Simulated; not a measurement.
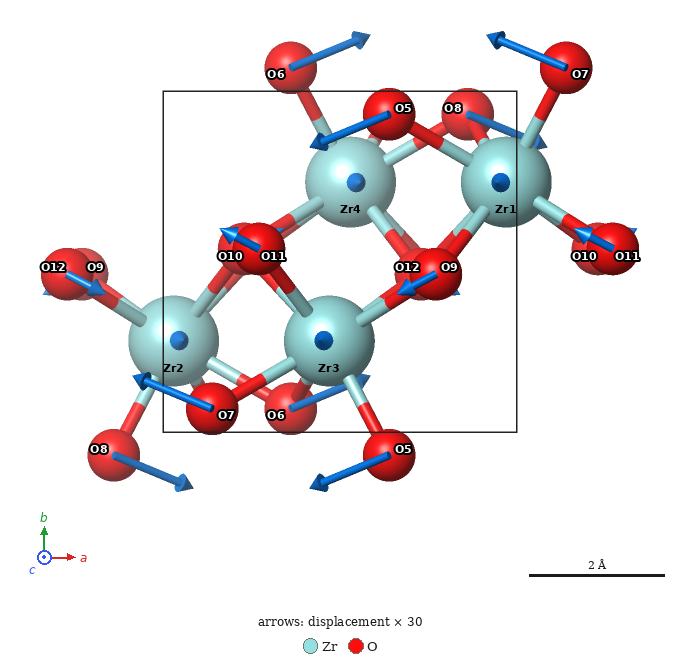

This is a relaxation of crystalline ZrO2 (set up in Pca2_1). The starting structure is drawn; blue arrows show the displacements, magnified 30 times.

The picture is a ball-and-stick view of the cell of the calculation, seen along the c axis.

Case: the database's cell, atoms relaxed.

Theory: DFT PBE, scalar-relativistic, plane waves, PAW. Set-up: plane-wave cutoff 420 eV; k-point mesh 4 × 6 × 6; occupations gaussian; smearing width 0.02 eV; no spin polarisation; atoms relaxed in a fixed cell; force threshold 0.01 eV/Å; at most 40 steps.

Q: Which element moves most?

A: Oxygen: up to 0.048 Å, against 0.018 Å for zirconium.

Q: Describe the change and its energy.

A: After 5 accepted moves (6 points after the start) the energy has fallen by 1.6 meV per atom. Largest force component: 0.19 eV/Å at the start, 0.00058 eV/Å at the end. 1 step only repeated the SCF at the same geometry. The largest moves, 0.048 Å, are those of O5, O6, O7 and O8. O6 goes along [2 1 −1]. By element the largest moves are O 0.048 Å, Zr 0.018 Å. The cell doesn't change. Some distances before and after: Zr1–O11 2.259 → 2.237 Å, Zr1–O10 2.110 → 2.129 Å, Zr1–O8 2.148 → 2.163 Å, Zr1–O7 2.051 → 2.037 Å. The space group stays Pca2_1 (No. 29). Cost: 2.2 min on 2 threads of Intel(R) Xeon(R) Platinum 8259CL CPU @ 2.50GHz (Skylake/Cascade Lake), with other jobs on the host, peak memory 0.64 GiB.
